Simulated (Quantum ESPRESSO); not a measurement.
**MoP: 7 runs along one coordinate**

System: MoP (2 atoms in the cell).
Method: Kohn-Sham DFT of a periodic cell, PBE, SSSP 1.3 efficiency PBE, no spin polarisation (Quantum ESPRESSO 7.5).

The 7 runs differ only in the geometry, by an even scaling of the cell at fixed fractional positions. The structure derives from an entry of the Crystallography Open Database.

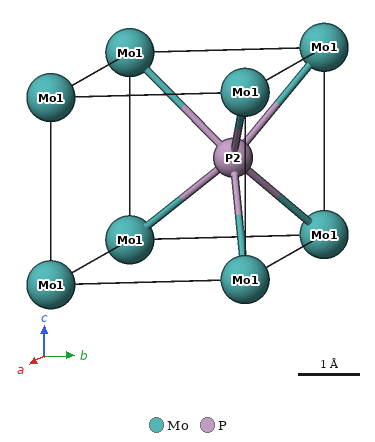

Figure 1. The structure of run 4 (ball-and-stick view of the cell of the calculation, seen slightly off an axis; atoms are numbered from 1 in the order of the input).

## Input file of run 4
```
&CONTROL
  calculation = 'scf'
  prefix = 'pwscf'
  outdir = './tmp'
  pseudo_dir = './pseudo'
  tprnfor = .true.
  tstress = .true.
  disk_io = 'low'
/
&SYSTEM
  ibrav = 0
  nat = 2
  ntyp = 2
  ecutwfc = 60
  ecutrho = 440
  nbnd = 16
  occupations = 'smearing'
  smearing = 'fd'
  degauss = 0.00367493
/
&ELECTRONS
  conv_thr = 4d-10
  electron_maxstep = 120
  mixing_beta = 0.5
/
ATOMIC_SPECIES
Mo    95.9500 Mo_ONCV_PBE-1.0.oncvpsp.upf
P     30.9738 P.pbe-n-rrkjus_psl.1.0.0.UPF
CELL_PARAMETERS angstrom
   3.2230000000    0.0000000000    0.0000000000
  -1.6115000000    2.7911998764    0.0000000000
   0.0000000000    0.0000000000    3.1910000000
ATOMIC_POSITIONS crystal
Mo     0.0000000000    0.0000000000    0.0000000000
P      0.3333333333    0.6666666667    0.5000000000
K_POINTS automatic
10 10 8 0 0 0
```

## File pp_density.in of run 4
```
&INPUTPP
  prefix = 'pwscf'
  outdir = './tmp'
  filplot = 'density.dat'
  plot_num = 0
/
&PLOT
  nfile = 1
  filepp(1) = 'density.dat'
  iflag = 3
  output_format = 6
  fileout = 'density.cube'
/
```

## File pp_potential.in of run 4
```
&INPUTPP
  prefix = 'pwscf'
  outdir = './tmp'
  filplot = 'potential.dat'
  plot_num = 11
/
&PLOT
  nfile = 1
  filepp(1) = 'potential.dat'
  iflag = 3
  output_format = 6
  fileout = 'potential.cube'
/
```

Command:
```bash
OMP_NUM_THREADS=1 pw.x -in pw.in > pw.out
OMP_NUM_THREADS=1 pp.x -in pp_density.in > pp_density.out
OMP_NUM_THREADS=1 pp.x -in pp_potential.in > pp_potential.out
```

Run 5 has the same physical settings and fractional positions; its lattice vectors (Å) are:
```
   3.244345    0.000000    0.000000
  -1.622172    2.809685    0.000000
   0.000000    0.000000    3.212133
```

## Results, with one run withheld

```csv
run,volume per atom (Å³),"free energy per atom, from the lowest run given (meV)",pressure (GPa)
1,13.492,55.59,19.03
2,13.779,26.99,12.90
3,14.066,8.81,7.39
4,14.353,0.00,2.44
5,14.640,?,?
6,14.927,6.75,−6.00
7,15.214,20.69,−9.58
```

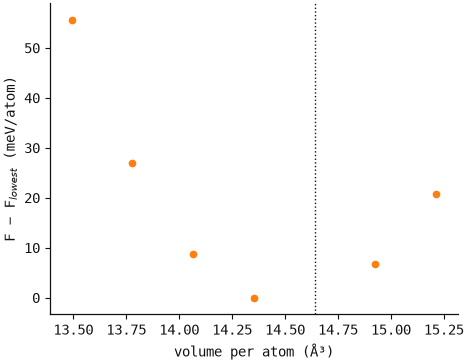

Figure 2. Free energy per atom of the runs given; the dotted line marks run 5.

Estimate the energy of run 5 from the others.

A cubic polynomial in V^(−2/3) (the Birch–Murnaghan form), fitted to the 6 runs given, misses them by under 0.01 meV per atom. With x = V^(−2/3) − 0.16986 Å⁻², it reads F = 1.307 + 2852.6 x + 8.1143e+05 x² + 9.7651e+05 x³ (meV per atom). At run 5 it gives −0.40 meV per atom, and the run itself gives −0.40. The slope of the fit gives a pressure −dF/dV of −1.96 GPa there, and the run prints −2.01 GPa. The fit has its minimum at 14.510 Å³ per atom, where V d²F/dV² gives 224 GPa. Cell shape and fractional positions are held, so this is the stiffness under even scaling; the relaxed bulk modulus wasn't computed.

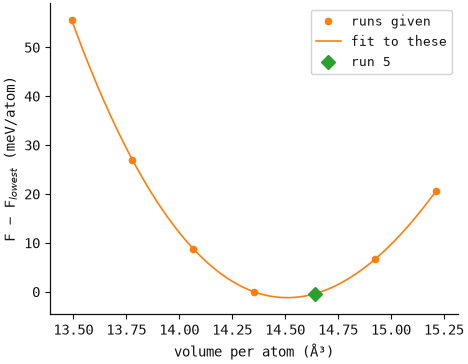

Figure 3. The fit and the withheld run.

## Some lines of the output (run 5)
```
[...]
     unit-cell volume          =     197.5945 (a.u.)^3
     number of k points=    70  Fermi-Dirac smearing, width (Ry)=  0.0037
     total energy              =    -151.28866828 Ry
     total energy              =    -151.28997388 Ry
     total energy              =    -151.29086019 Ry
     total energy              =    -151.29105862 Ry
     total energy              =    -151.29106337 Ry
     total energy              =    -151.29106391 Ry
     total energy              =    -151.29106396 Ry
     the Fermi energy is    16.9080 ev
!    total energy              =    -151.29106396 Ry
     The total energy is F=E-TS. E is the sum of the following terms:
     Computing stress (Cartesian axis) and pressure
          total   stress  (Ry/bohr**3)                   (kbar)     P=      -20.06
```

Run times: 7 timed runs behind this (PBE single point; inputs of 2 atoms) needed 18 to 23 s of wall time each (median 20 s), on one thread of Intel Xeon Platinum 8559C (Emerald Rapids). The hosts were shared with other jobs.
